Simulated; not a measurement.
GeO2, space group P3_221 (No. 154), a = 4.890 Å, b = 4.890 Å, c = 5.614 Å, α = 90.00°, β = 90.00°, γ = 120.00°

| site | Wyckoff | x | y | z |
| --- | --- | --- | --- | --- |
| Ge | 3b | 0.5541 | 0.5541 | 0.5000 |
| O | 6c | 0.3112 | 0.3914 | 0.7486 |

Origin: the end point of a relaxation with DFT, LDA, plane waves, PAW.

Q: Describe the coordination of Ge.

A: GeO4: a slightly distorted tetrahedron (coordination number 4, S = 0.21; next best see-saw, S = 8.3). Bonds: 2 × Ge–O 1.74 Å and 2 × Ge–O 1.75 Å. The next neighbour, not counted, lies at 3.11 Å.

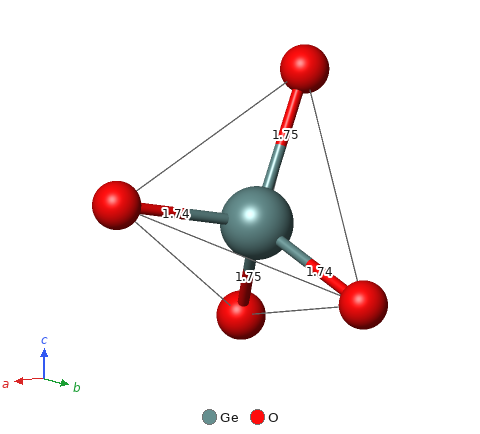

The polyhedron about Ge. Continuous shape measures are computed against ideal polyhedra (0 is ideal; above about 3 the distortion is strong).

Cost: the LDA relaxation behind this (9 atoms in its input) took 36 s on 4 threads of Arm Neoverse V1, with a peak memory of 0.46 GiB. The host was shared with other jobs. The program was a development build.
